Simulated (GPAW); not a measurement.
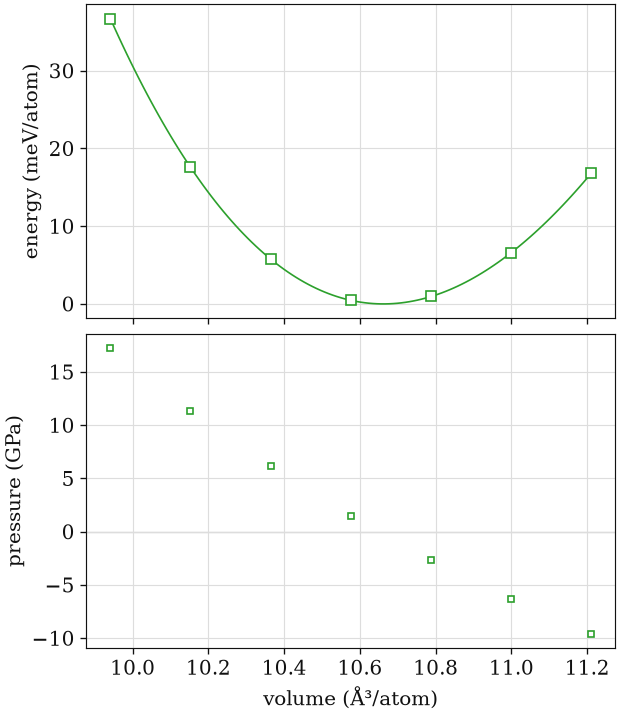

The plot gives the computed energy and pressure against volume for CoPdO₂, space group R-3m (No. 166).

Cell as given: a = 6.183 Å, b = 6.183 Å, c = 6.183 Å, α = 26.78°, β = 26.78°, γ = 26.78°; 4 atoms.

How it was computed, with GPAW 26.7.0: PAW DFT in plane waves, on a grid or in atomic orbitals, collinear spins; energies at scaled volumes of the given cell, shape and fractions fixed, counted from the fit's minimum, third-order Birch-Murnaghan fit. Level: PBE, collinear spin.

```json
{"setting": "k mesh", "value": "7×7×7"}
{"setting": "occupations", "value": "Fermi–Dirac"}
{"setting": "smearing width", "value": "0.05 eV"}
{"setting": "potentials", "value": "GPAW PAW data sets (gpaw data 1.2.1)"}
{"setting": "wave cutoff", "value": "800 eV"}
{"setting": "program settings", "value": "basis pw"}
```

> Give the fitted equation-of-state parameters.

A third-order Birch–Murnaghan fit gives V0 = 10.66 Å³/atom, B0 = 210 GPa and B′ = 4.9.

> Read off the course of the pressure.

It falls from 17.22 GPa at volume 9.94 Å³/atom to −9.57 GPa at 11.21 Å³/atom, and changes sign near 10.65 Å³/atom.

Note: the atomic fractions, and in a volume scan the shape, are frozen while scaling, which makes layered, chain and framework solids too stiff.

The computed values:

| volume (Å³/atom) | energy (meV/atom) | pressure (GPa) |
| --- | --- | --- |
| 9.94 | 36.66 | 17.22 |
| 10.15 | 17.55 | 11.37 |
| 10.36 | 5.75 | 6.15 |
| 10.58 | 0.47 | 1.51 |
| 10.79 | 0.95 | −2.62 |
| 11.00 | 6.59 | −6.30 |
| 11.21 | 16.83 | −9.57 |

Timing: the PBE equation of state behind this (4 atoms in its input) took 43 min (wall time) on 4 MPI ranks of AMD EPYC 7571. The host was shared with other jobs.
